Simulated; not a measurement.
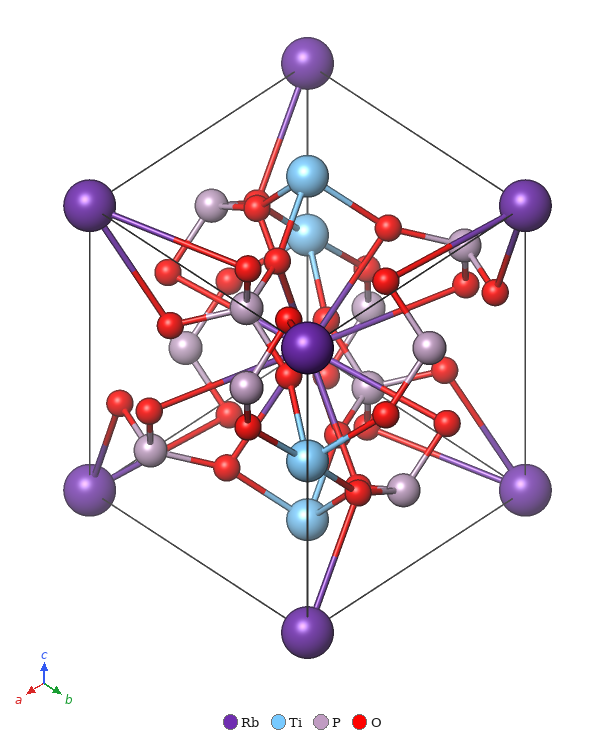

We look at a ball-and-stick model of the crystal along [111]. The unit cell is outlined; an atom on or near a face, edge or corner is repeated at each equivalent position.

The box has a = 8.44 Å, b = 8.44 Å, c = 9.31 Å, α = 63.05°, β = 63.05°, γ = 60.00°.

The composition is RbTi$_{2}$P$_{3}$O$_{12}$.

> Which of the Bravais lattices applies?

Rhombohedral (trigonal R) lattice; the crystal system is trigonal.

> What lies around P?

Four O in a tetrahedral arrangement at about 1.5 Å.

> Describe the bonded network.

The bonds build a three-dimensional framework.

The structure comes from a structure listed in the Materials Project. Earlier steps of the study may have refined or changed the cell and positions. A calculation with the program used it as input.

The run behind this (36 atoms in its input) took 36 s of wall time on one thread of Intel Xeon 6975P-C (Granite Rapids). The host was shared, and the program was a development build.
